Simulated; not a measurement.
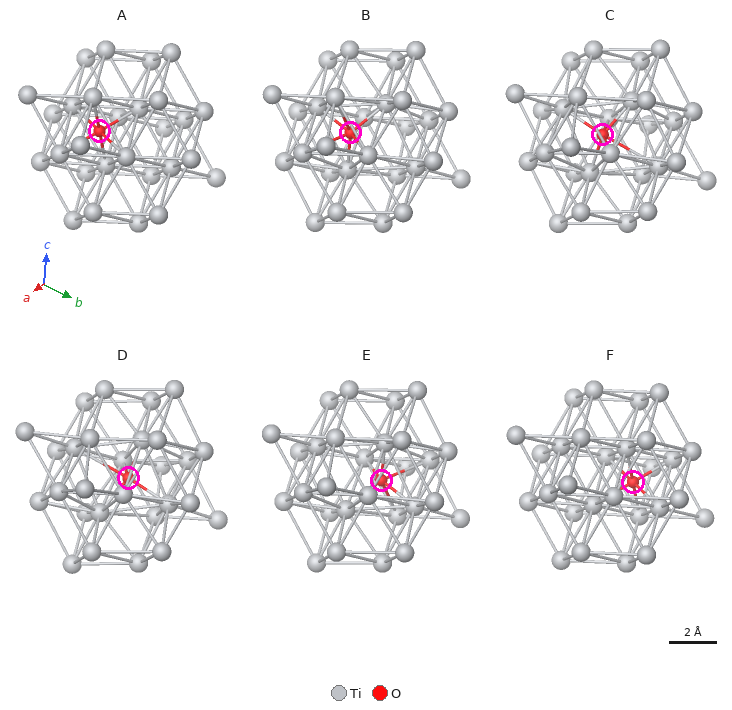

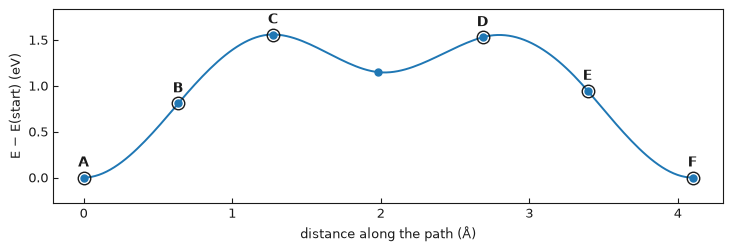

A nudged-elastic-band calculation for a defect cell of composition Ti16O (17 atoms in the cell). Images are numbered from 0 (start) to 6 (end). Frames A to F are images 0, 1, 2, 4, 5, 6. Style: ball-and-stick. Shown: the atoms within 5.1 Å of the middle of the path, slightly off an axis. The moving atom is ringed, with any periodic copies. Bonds to atoms that aren't drawn are left out.

The calculation used an electronic-structure code, DFT PBE, scalar-relativistic, plane waves, PAW. Run with plane-wave cutoff 420 eV; k-point mesh 4 × 4 × 4; Gaussian smearing 0.1 eV; 5 movable images; climbing image.

Read off the barrier and say what moves.

The path has more than one stage, and so few images may leave a stage unresolved. The O atom travels furthest, 2.91 Å from end to end, along [−1 1 0], on a straight line. At the highest image its nearest neighbour (Ti) is 1.94 Å away, against 2.09 Å at the start, and the surrounding atoms stand up to 0.39 Å off the mean of their end positions. The barrier is about 1.56 eV in both directions, with image 2 at the top; the ends have the same energy. The profile has 2 maxima (images 2, 4) with a dip at image 3 (+1.15 eV), so the process runs in steps. The band converged in 9 iterations. The largest component of the band force went from 15 to 0.043 eV/Å. The climbing image converged on the top of the path. Its curvatures weren't checked.

Limits of the set-up: the periodic images lie only 7.1 Å apart, so the values are limited by the cell's size.

Cost: 44 min on 4 threads of Intel(R) Xeon(R) Platinum 8259CL CPU @ 2.50GHz (Skylake/Cascade Lake), on a shared host, peak memory 4.4 GiB.
